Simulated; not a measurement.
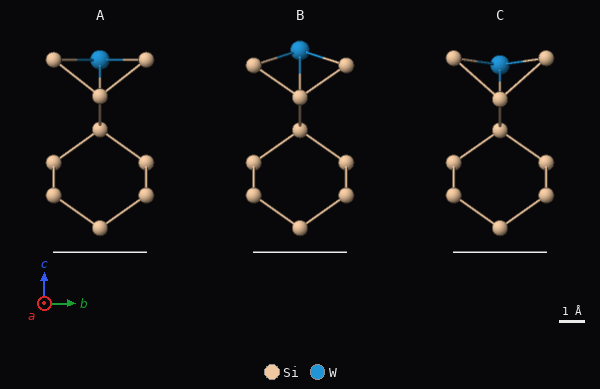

3 geometries from one constrained relaxation of a slab of composition Si6W (cut from the Fd-3m phase), in shuffled order. The picture is a ball-and-stick view of the cell of the calculation, outlined in the plane, without the vacuum, seen along the a axis.

Case: W put at a hollow Si-Si site. The slab is the (1 0 0) face of Si with W on it. 3 atoms are held fixed.

Computed with DFT PBEsol, scalar-relativistic, plane waves, PAW. (plane-wave cutoff 420 eV; k-point mesh 8 × 8 × 1; occupations gaussian; smearing width 0.05 eV; collinear spin; dipole correction; atoms relaxed in a fixed cell; force threshold 0.03 eV/Å; at most 70 steps)

> Put them in the order of the run, from the start to the converged end.

B, A, C. They are steps 0, 2, 6, at +1.185 eV per cell of the calculation, +0.142 eV per cell of the calculation relative to the last. The energy falls by 1.185 eV per cell of the calculation in 6 geometry steps. Largest force component left free by the constraints: 2 eV/Å at the start, 0.0018 eV/Å at the end. The atom that moves furthest is the W atom (0.60 Å along the normal (−c)). Largest moves by element: W 0.60 Å, Si 0.30 Å. The cell stays as it was. Some distances before and after: Si–W 3.312 → 2.722 Å, Si–W 2.738 → 2.394 Å, Si–Si 2.337 → 2.569 Å, Si–W 2.786 → 2.731 Å. Among the angles between lasting bonds that change: W–Si–W 89.1° → 106.7°, Si–Si–W 133.9° → 117.3°, W–Si–W 154.3° → 168.4°. The program noted that the starting moments weren't kept. The run took 12 min on 1 thread of Arm Neoverse V2, on a shared host, peak memory 0.8 GiB.

Limits of the set-up: the periodic images lie only 3.8 Å apart, so the values are limited by the cell's size.
